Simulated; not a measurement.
Ga₂Pt: several calculations on one system

## 1. Relaxation

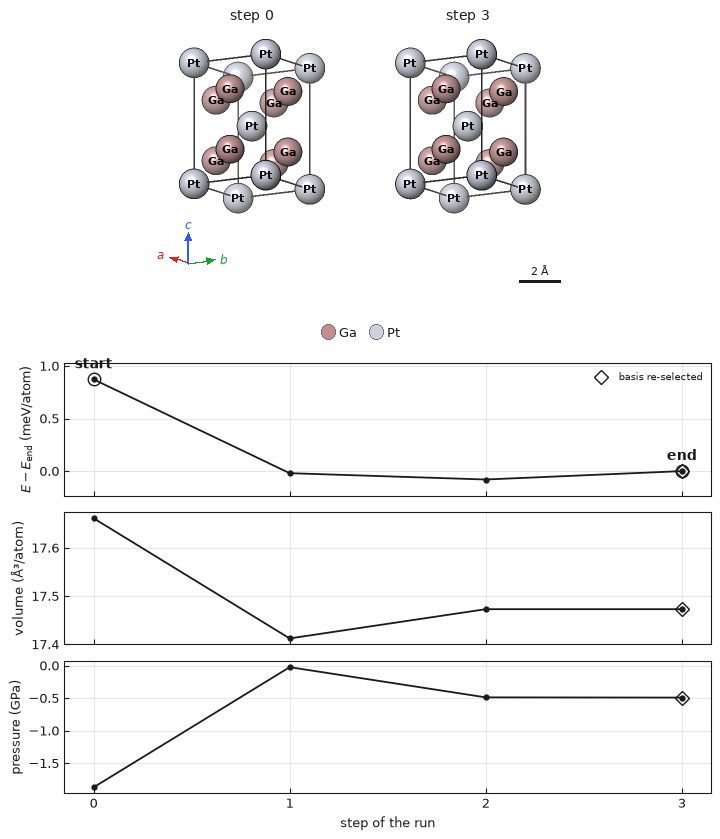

First and last geometry of a relaxation of solid Ga2Pt (set up in I4/mmm), with the history of the run. The picture is a spheres-only view of the cell of the calculation, seen from a free direction.

Case: uniaxial strain along c of +3.0 %; a, b and atoms relaxed.

All numbers below come from an electronic-structure code, DFT r2SCAN, scalar-relativistic, plane waves, PAW. (plane-wave cutoff 500 eV; k-point mesh 8 × 8 × 6; occupations gaussian; smearing width 0.1 eV; no spin polarisation; cell relaxed at fixed c, angles; force threshold 0.008 eV/Å; at most 40 steps)

> Did the run converge, and what did it change?

It converged. After 2 accepted moves (3 points after the start) the energy has fallen by 0.9 meV per atom. All forces vanish by symmetry, so only the cell relaxes. Pressure: −1.87 GPa at the start and −0.49 GPa at the end. At 1 point the geometry stayed and the basis and grid were re-selected for the new cell (energy shift of 0.1 meV per atom at most each time). The atoms keep their places relative to the cell (all moves are under 0.005 Å). The drawn cell changes as follows: a = b 4.164 → 4.142 Å (−0.5 %), c unchanged at 6.111 Å; the volume changes by −1.1 %. Some distances before and after: Ga–Ga 2.944 → 2.929 Å, Ga–Pt 2.582 → 2.574 Å. The space group stays I4/mmm (No. 139).

```
step  E − E(0), meV/atom  pressure, GPa  volume, Å³/atom                      note
   0                0.00          -1.87           17.661                          
   1               -0.89          -0.02           17.412                          
   2               -0.95          -0.49           17.473                          
   3               -0.87          -0.49           17.473  same geometry, new basis
```

## 2. Relaxation

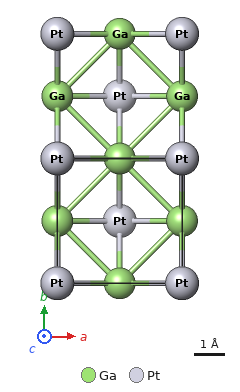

Starting structure of crystalline Ga$_{2}$Pt (set up in I4/mmm). A ball-and-stick model of the cell of the calculation, repeated 1 × 2 × 1 with one cell outlined, seen along the c axis.

Case: uniaxial strain along c of -2.0 %; a, b and atoms relaxed.

All numbers below come from DFT r2SCAN, scalar-relativistic, plane waves, PAW.

The input:
```yaml
crystal:
  lattice:
    - [2.9815237597, 2.9815237597, 0.0]
    - [-2.9815237597, 2.9815237597, 0.0]
    - [0.0, 0.0, 5.8147130039]
  atoms:
    - { symbol: Ga, position: [0.0, 0.5, 0.75] }
    - { symbol: Ga, position: [0.5, 0.0, 0.75] }
    - { symbol: Ga, position: [0.5, 0.0, 0.25] }
    - { symbol: Ga, position: [0.0, 0.5, 0.25] }
    - { symbol: Pt, position: [0.0, 0.0, 0.0] }
    - { symbol: Pt, position: [0.5, 0.5, 0.5] }
basis:
  ecutwfc: 500
kpoints:
  mp_grid: { grid: [8, 8, 6] }
hamiltonian:
  xc: r2scan
scf:
  occupations: { method: gaussian, width: 0.1 }
output:
  forces: true
  stress: true
  eigenvalues: true
relax:
  adjacent_minimum: "off"
  f_tol: 0.008
  max_steps: 40
  cell: { stress_tol: 0.015, fix: [c, angles] }
```

Launched with:
```bash
dft run input.yaml --threads 1 --pin off --max-ram 2560MiB --backend cpu --events-out ev --progress --plain --runs-dir out
```

> What does the optimiser find from here?

The atoms keep their places relative to the cell (all moves are under 0.005 Å). The drawn cell changes as follows: a = b 4.217 → 4.236 Å (+0.5 %), c unchanged at 5.815 Å; the volume changes by +0.9 %. Among the contacts that change: Ga1–Ga2 2.982 → 2.996 Å, Ga1–Pt5 2.561 → 2.569 Å. The space group stays I4/mmm (No. 139). The energy falls by 0.7 meV per atom in 2 accepted moves (3 points after the start). All forces vanish by symmetry, so only the cell relaxes. Pressure: 1.54 GPa at the start and 0.24 GPa at the end. The SCF was repeated once at an unchanged geometry on a basis and grid sized afresh for the cell, which shifted the energy by 0.1 meV per atom at most. Cost: 55 s on 1 thread of AMD EPYC 9R45 96-Core Processor (Zen 5) (shared host), peak memory 0.81 GiB.

Step by step:

```
step  E − E(0), meV/atom  pressure, GPa  volume, Å³/atom                      note
   0                0.00           1.54           17.230                          
   1               -0.54          -0.07           17.431                          
   2               -0.60           0.23           17.392                          
   3               -0.67           0.24           17.392  same geometry, new basis
```

## 3. A change

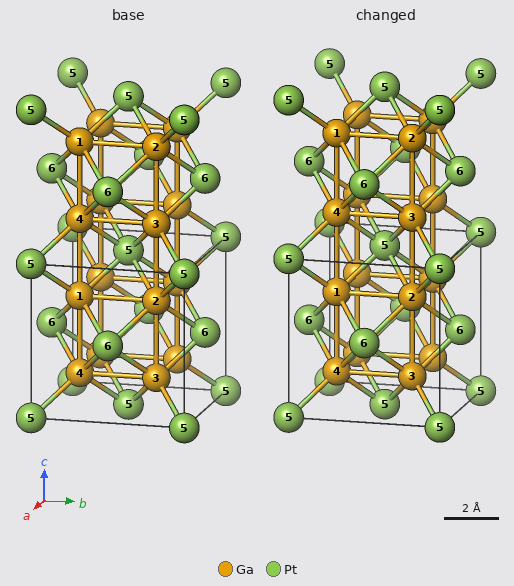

Left: a crystal of Ga₂Pt (set up in Fm-3m). Right: the same structure after one change, at the same scale. The picture is a ball-and-stick view of the conventional cell (2 times the calculation's cell), repeated 1 × 1 × 2 with one cell outlined, seen slightly off an axis. Lengths and directions refer to the drawn axes.

These are results of DFT r2SCAN, scalar-relativistic, plane waves, PAW, not measurements. Settings: plane-wave cutoff 500 eV; k-point mesh 8 × 8 × 6; occupations gaussian; smearing width 0.1 eV; no spin polarisation.

> What was changed?

Uniaxial strain along c, +3.0 %, is applied. The a and b axes and the atoms are relaxed.

> How do the computed properties respond?

Energy change: +2.3 meV per atom. Pressure: 0.1 GPa before, −0.5 GPa after. The principal stresses (compression positive) are −1.4 GPa along c and none across it. The volume changes by +0.4 %, with a = b 5.933 → 5.857 Å (−1.3 %), c 5.933 → 6.111 Å (+3.0 %). The atoms keep their places relative to the cell (all moves are under 0.005 Å). Some distances before and after: Ga–Ga 2.967 → 2.929 to 3.056 Å, Ga–Pt 2.569 → 2.574 Å. The space group (tolerance 0.01 Å) goes from Fm-3m (No. 225) to I4/mmm (No. 139).

## 4. Series

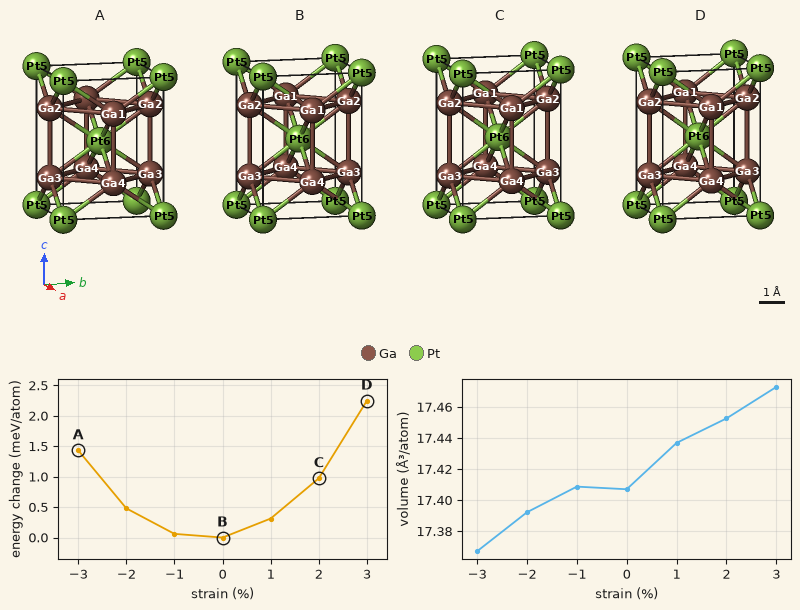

Members of a series of calculations on crystalline Ga2Pt (set up in Fm-3m), marked on the first curve. The picture is a ball-and-stick view of the cell of the calculation, seen slightly off an axis.

Level of theory: DFT r2SCAN, scalar-relativistic, plane waves, PAW. Settings: plane-wave cutoff 500 eV; k-point mesh 8 × 8 × 6; occupations gaussian; smearing width 0.1 eV; no spin polarisation.

### Which kind of strain is it, and how does the structure respond?

Uniaxial strain along c; a, b and atoms relaxed. A (strain −3.0 %): energy change 1.4 meV/atom, volume 17.37 Å³ per atom. B (strain 0.0 %): energy change 0.0 meV/atom, volume 17.41 Å³ per atom. C (strain 2.0 %): energy change 1.0 meV/atom, volume 17.45 Å³ per atom. D (strain 3.0 %): energy change 2.3 meV/atom, volume 17.47 Å³ per atom. The rest compares A with D. The drawn cell changes as follows: a = b 4.255 → 4.142 Å (−2.7 %), c 5.755 → 6.111 Å (+6.2 %); the volume changes by +0.6 %. Near-neighbour distances before and after: Ga–Ga 2.878 → 3.056 Å, Ga–Ga 3.009 → 2.929 Å, Ga–Pt 2.568 → 2.574 Å.
